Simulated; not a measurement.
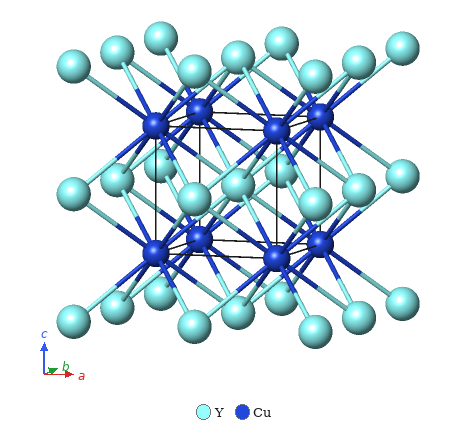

The image is a ball-and-stick drawing of a crystal, viewed slightly off an axis. Lines trace the edges of the conventional unit cell. Bonds that leave the box are completed with the atoms at their other ends. Cell: a = 3.481 Å, b = 3.481 Å, c = 3.481 Å, α = 90.00°, β = 90.00°, γ = 90.00°.

The compound is YCu. The lattice is primitive cubic and the space group Pm-3m (No. 221). Its structure type: caesium chloride (CsCl, B2) type. In the cell are 1 Y, 1 Cu, which makes 1 formula unit. Y is coordinated by eight Cu in a cubic arrangement at about 3.0 Å. Each Cu atom is coordinated by eight Y in a cubic arrangement at about 3.0 Å. The bonds build a three-dimensional framework.

Its origin is a structure as deposited in the Crystallography Open Database, with elements exchanged, so it need not be a known form of the compound. What is shown is the relaxed result from the program, DFT PBE, scalar-relativistic, plane waves, PAW.

Run time: the PBE cell relaxation behind this (2 atoms in its input) took 8.7 s on one thread (processor not recorded). The program was a development build.
